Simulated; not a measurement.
A series of calculations on Sn

## 1. Relaxation

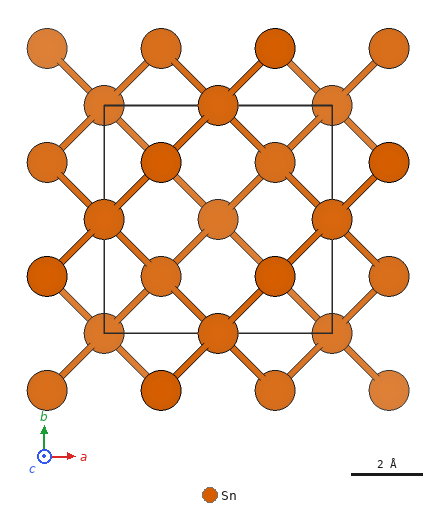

Solid Sn (set up in Fd-3m), before the relaxation. The picture is a ball-and-stick view of the conventional cell (4 times the calculation's cell), seen along the c axis. Lengths and directions refer to the drawn axes.

The calculation used DFT PBEsol, scalar-relativistic, plane waves, PAW.

Input file:
```yaml
crystal:
  lattice:
    - [0.0, 3.2456, 3.2456]
    - [3.2456, 0.0, 3.2456]
    - [3.2456, 3.2456, 0.0]
  atoms:
    - { symbol: Sn, position: [0.5, 0.5, 0.5] }
    - { symbol: Sn, position: [0.75, 0.75, 0.75] }
basis:
  ecutwfc: 420
kpoints:
  mp_grid: { grid: [12, 12, 12] }
hamiltonian:
  xc: pbesol
scf:
  occupations: { method: gaussian, width: 0.1 }
output:
  forces: true
  stress: true
  eigenvalues: true
  write_density: true
  write_potential: true
  elf: true
  volumetric_format: npy
relax:
  adjacent_minimum: "off"
  f_tol: 0.005
  max_steps: 80
  cell: { stress_tol: 0.05 }
```

Launched with:
```bash
dft run input.yaml --threads 4 --pin off --max-ram 9216MiB --backend cpu --events-out ev --progress --plain --runs-dir out
```

Q: What does the optimiser find from here?

A: The atoms keep their places relative to the cell (all moves are under 0.005 Å). Cell: a = b = c 6.491 → 6.542 Å (+0.8 %). Volume +2.3 %. Some distances before and after: Sn1–Sn2 2.811 → 2.833 Å. The space group stays Fd-3m (No. 227). The energy falls by 2.4 meV per atom in 2 accepted moves (3 points after the start). All forces vanish by symmetry, so only the cell relaxes. The pressure goes from 0.99 to −0.02 GPa. At 1 point the geometry stayed and the basis and grid were re-selected for the new cell (energy shift of 0.1 meV per atom at most each time).

History of the run:

| step | E − E(0), meV/atom | pressure, GPa | volume, Å³/atom | note |
| --- | --- | --- | --- | --- |
| 0 | 0.00 | 0.99 | 34.189 |  |
| 1 | -1.49 | -0.49 | 35.406 |  |
| 2 | -2.23 | -0.02 | 34.991 |  |
| 3 | -2.36 | -0.02 | 34.991 | same geometry, new basis |

## 2. Dynamics

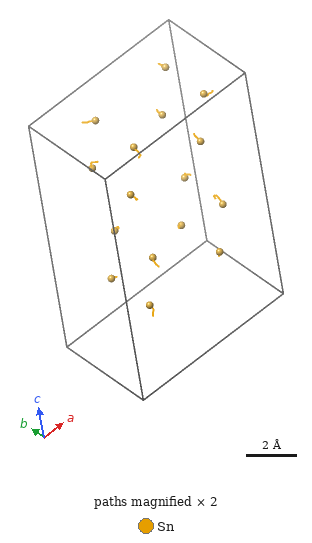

A Born-Oppenheimer molecular dynamics run of a 16-atom cell of Sn (set up in Fd-3m), 102 fs long. Lines trace each atom's path, in the colour of its element; spheres stand at the starting positions. The excursions are magnified 2 times. Seen slightly off an axis in the reduced simulation cell.

These are results of an electronic-structure code, DFT PBEsol, scalar-relativistic, plane waves, PAW, not measurements. Set-up: plane-wave cutoff 420 eV; k-point mesh 2 × 2 × 2; Fermi-Dirac smearing 0.0517 eV; volume 1.01 times that of the reference cell; Langevin thermostat (NVT); set temperature 600 K; time step 3 fs; friction 0.02 per fs.

### Describe the motion.

In the second half of the run the atoms are, in the root-mean-square, this far from where they began (common drift taken out): Sn 0.16 Å. The run lasts only 102 fs, too short to tell vibration from diffusion. Over the second half the temperature averages 562 K (spread ±125 K). The temperature is still climbing (508 K in the second quarter, 674 K in the last), so the run isn't equilibrated. The potential energy still changes at the end, so equilibrium isn't shown. The potential energy in the second half lies on average 58.8 meV per atom above the first frame. The mean pressure there is 0.3 GPa.

## 3. Dynamics

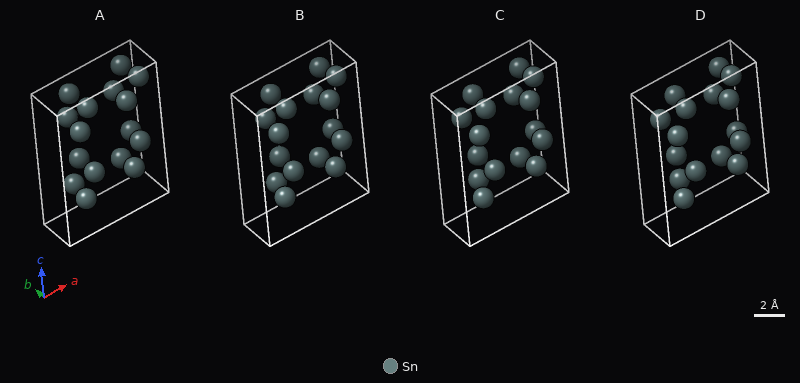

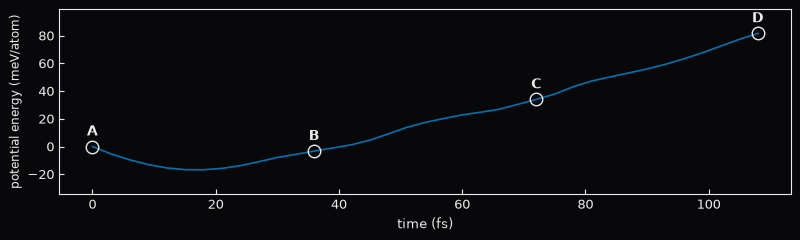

A Born-Oppenheimer molecular dynamics run of a 16-atom cell of Sn, 108 fs long. It starts from the last geometry of an earlier run, with fresh velocities. Frames (A at 0 fs, B at 36 fs, C at 72 fs, D at 108 fs) and the history of the run. Style: spheres-only. Shown: the reduced simulation cell, slightly off an axis. Lengths and directions refer to the drawn axes.

Method: DFT PBEsol, scalar-relativistic, plane waves, PAW. Set-up: plane-wave cutoff 420 eV; k-point mesh 2 × 2 × 2; Fermi-Dirac smearing 0.129 eV; volume 1.04 times that of the reference cell; Langevin thermostat (NVT); set temperature 1500 K; time step 3 fs; friction 0.02 per fs.

Input file:
```yaml
crystal:
  lattice:
    - [-6.6276415737, -6.6276415737, 0.0]
    - [0.0, -6.6276415737, 6.6276415737]
    - [-6.6276415737, 0.0, 6.6276415737]
  atoms:
    - { symbol: Sn, position: [0.7539572301, 0.2654529183, 0.2483377634] }
    - { symbol: Sn, position: [0.2593157192, 0.2531084127, 0.216500712] }
    - { symbol: Sn, position: [0.7467778398, 0.7550668119, 0.2399519294] }
    - { symbol: Sn, position: [0.2686438626, 0.7438633592, 0.2426897078] }
    - { symbol: Sn, position: [0.7406912668, 0.2603261928, 0.767117307] }
    - { symbol: Sn, position: [0.2623167038, 0.2427846332, 0.7296618179] }
    - { symbol: Sn, position: [0.7396799127, 0.757546958, 0.7612252567] }
    - { symbol: Sn, position: [0.2635382867, 0.7263836853, 0.7605449988] }
    - { symbol: Sn, position: [0.3908717009, 0.3723251425, 0.3461903322] }
    - { symbol: Sn, position: [0.8632747403, 0.3877328667, 0.3859606348] }
    - { symbol: Sn, position: [0.3712526276, 0.8735418625, 0.3751927153] }
    - { symbol: Sn, position: [0.8899949362, 0.8549524178, 0.3750945372] }
    - { symbol: Sn, position: [0.3878814142, 0.3797734926, 0.8403685654] }
    - { symbol: Sn, position: [0.9017126067, 0.3626185277, 0.8703733737] }
    - { symbol: Sn, position: [0.3383065896, 0.8829697009, 0.8833014908] }
    - { symbol: Sn, position: [0.8607836524, 0.8819909031, 0.8848385431] }
basis:
  ecutwfc: 420
kpoints:
  mp_grid: { grid: [2, 2, 2], shift: [0.5, 0.5, 0.5] }
hamiltonian:
  xc: pbesol
scf:
  occupations: { method: fermi_dirac, width: 0.1293 }
  lower_state_search: "off"
  convergence: { dr2_threshold: 1.0e-07 }
output:
  forces: true
  stress: true
md:
  timestep: 3.0
  n_steps: 36
  ensemble: nvt_langevin
  temperature: 1500.0
  initial_velocities: maxwell_boltzmann
  seed: 68206
  friction: 0.02
```

Run as
```bash
dft run input.yaml --threads 4 --pin off --max-ram 9216MiB --backend cpu --events-out ev --progress --plain --runs-dir out
```

**What happens in this trajectory?**

Root-mean-square distances from the starting positions over the second half, with the common drift of all atoms taken out: Sn 0.31 Å. The run lasts only 108 fs, too short to tell vibration from diffusion. Over the second half the temperature averages 1175 K (spread ±193 K). The temperature is still falling (1610 K in the second quarter, 1100 K in the last), so the run isn't equilibrated. The potential energy still changes at the end, so equilibrium isn't shown. The potential energy in the second half lies on average 46.6 meV per atom above the first frame. The mean pressure there is −0.4 GPa.

The run took 13 min on 4 threads of AMD EPYC (Zen 3) (shared host), peak memory 1.9 GiB.
